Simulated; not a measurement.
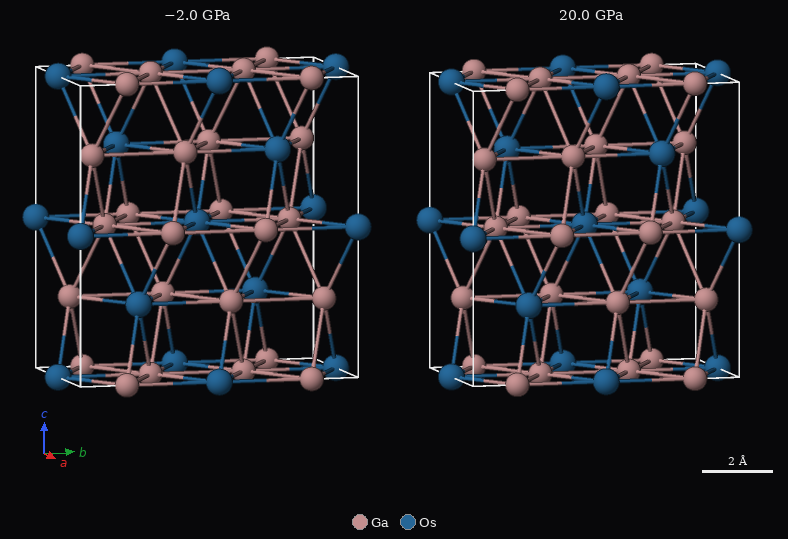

A crystal of Ga₂Os (set up in Fddd), relaxed (cell and atoms) at several target pressures. The picture shows the first and the last member. Style: ball-and-stick. Shown: the conventional cell (4 times the calculation's cell), slightly off an axis. Lengths and directions refer to the drawn axes.

Computed with an electronic-structure code: DFT r2SCAN, scalar-relativistic, plane waves, PAW. Settings: plane-wave cutoff 500 eV; k-point mesh 8 × 8 × 8; occupations gaussian; smearing width 0.02 eV; no spin polarisation; cell and atoms relaxed; force threshold 0.008 eV/Å.

```json
{"pressure (GPa)": "−2.0", "volume (Å³/atom)": "14.278", "a (Å)": "4.735", "b (Å)": "8.298", "c (Å)": "8.722", "band gap (eV)": "0.91"}
{"pressure (GPa)": "0.0", "volume (Å³/atom)": "14.130", "a (Å)": "4.718", "b (Å)": "8.257", "c (Å)": "8.705", "band gap (eV)": "0.91"}
{"pressure (GPa)": "2.0", "volume (Å³/atom)": "13.991", "a (Å)": "4.702", "b (Å)": "8.219", "c (Å)": "8.688", "band gap (eV)": "0.92"}
{"pressure (GPa)": "5.0", "volume (Å³/atom)": "?", "a (Å)": "?", "b (Å)": "?", "c (Å)": "?", "band gap (eV)": "?"}
{"pressure (GPa)": "10.0", "volume (Å³/atom)": "13.503", "a (Å)": "4.648", "b (Å)": "8.086", "c (Å)": "8.624", "band gap (eV)": "0.95"}
{"pressure (GPa)": "20.0", "volume (Å³/atom)": "13.008", "a (Å)": "4.592", "b (Å)": "7.953", "c (Å)": "8.548", "band gap (eV)": "0.98"}
```

Estimate the missing row from the others, and compare with the calculation.

Answer. Murnaghan's form V = V₀(1 + B′P/B₀)^(−1/B′), with V₀ = 14.130 Å³ from the row at zero pressure, fits the other rows with B₀ = 197 GPa and B′ = 4.75 (largest miss 0.002 Å³). At 5.0 GPa it gives 14.130 × (1 + 4.75 × 5.0/197)^(−1/4.75) = 13.795 Å³ per atom. The calculation gives 13.795 Å³/atom (a = 4.680 Å, b = 8.165 Å, c = 8.664 Å). The estimate is right to the digits shown. For the gap a parabola through the rows 0.0, 2.0, 10.0 gives 0.93 eV, and the calculation 0.93 eV (semilocal gaps, lower than measured ones as a rule). From the first member to the last: Ga–Ga 2.780 → 2.645 Å, Ga–Os 2.759 → 2.654 Å, Ga–Ga 2.735 → 2.654 Å.

The whole series:

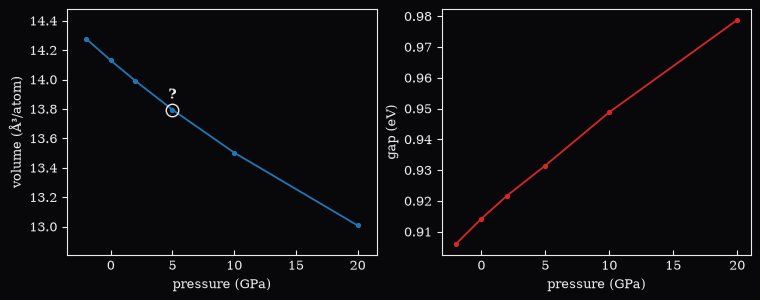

Whether another phase lies lower wasn't checked.

Time and hardware: 6 of the runs behind this (inputs of 6 atoms) took 3.1 to 4.1 min of wall time each (median 3.5 min), on one thread of Arm Neoverse V2 or Intel Xeon Platinum 8375C (Ice Lake). Of these: r2SCAN cell relaxation, 4.1 min. Launch command: `dft run input.yaml --threads 1 --pin off --max-ram 2560MiB --backend cpu --events-out ev --progress --plain --runs-dir out`. The hosts were shared, so the times are rough. The program was a development build.
